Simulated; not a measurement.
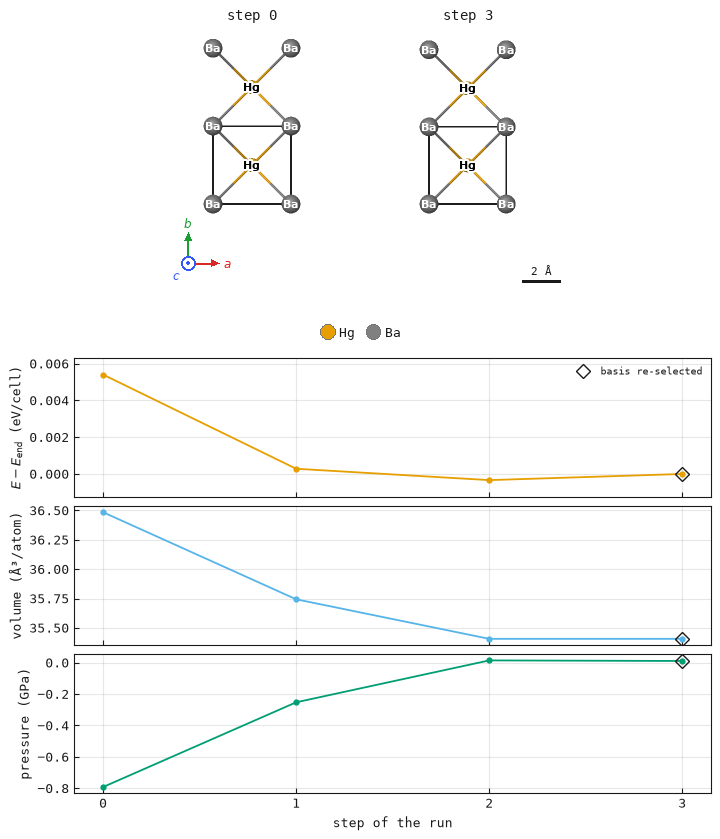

First and last geometry of a relaxation of crystalline BaHg (set up in Pm-3m), with the history of the run. Style: ball-and-stick. Shown: the cell of the calculation, repeated 1 × 2 × 1 with one cell outlined, along the c axis.

The run lets cell and atoms move.

These are results of Kohn-Sham DFT of a periodic cell, r2SCAN with D3(BJ)-ATM, built-in PAW, not measurements.

The input:
```yaml
crystal:
  lattice:
    - [4.17876004, 0.0, 0.0]
    - [0.0, 4.17876004, 0.0]
    - [0.0, 0.0, 4.17876004]
  atoms:
    - { symbol: Hg, position: [0.5, 0.5, 0.5] }
    - { symbol: Ba, position: [0.0, 0.0, 0.0] }
hamiltonian:
  xc: r2scan
  pseudopotentials: { kind: paw }
  dispersion: d3bjatm
kpoints:
  mp_grid: { grid: [7, 7, 7] }
scf:
  occupations: { method: fermi_dirac, width: 0.05 }
output:
  forces: true
  stress: true
  eigenvalues: true
  write_density: true
  write_potential: true
  elf: true
  volumetric_format: npy
relax:
  f_tol: 0.01
  max_steps: 40
  cell: { stress_tol: 0.05 }
```

Command:
```bash
dft run input.yaml --threads 2 --pin off --max-ram 5632MiB --backend cpu --events-out ev --progress --plain --runs-dir out
```

Did the run converge, and what did it change?

It converged. The energy falls by 5.4 meV per cell of the calculation in 2 accepted moves (3 points after the start). All forces vanish by symmetry, so only the cell relaxes. The pressure goes from −0.79 to 0.01 GPa. The SCF was repeated once at an unchanged geometry on a basis and grid sized afresh for the cell, which shifted the energy by 0.3 meV per cell of the calculation at most. No atom moves by more than 0.005 Å relative to the cell. The volume changes by −3.0 %, with a = b = c 4.179 → 4.137 Å (−1.0 %). Among the contacts that change: Ba–Hg 3.619 → 3.583 Å. The space group stays Pm-3m (No. 221). Cost: 11 s on 2 threads of Arm Neoverse V1 (shared host), peak memory 0.5 GiB.

```
step  E − E(0), meV/atom  pressure, GPa  volume, Å³/atom                      note
   0                0.00          -0.79           36.485                          
   1               -2.56          -0.25           35.743                          
   2               -2.87           0.01           35.407                          
   3               -2.70           0.01           35.407  same geometry, new basis
```
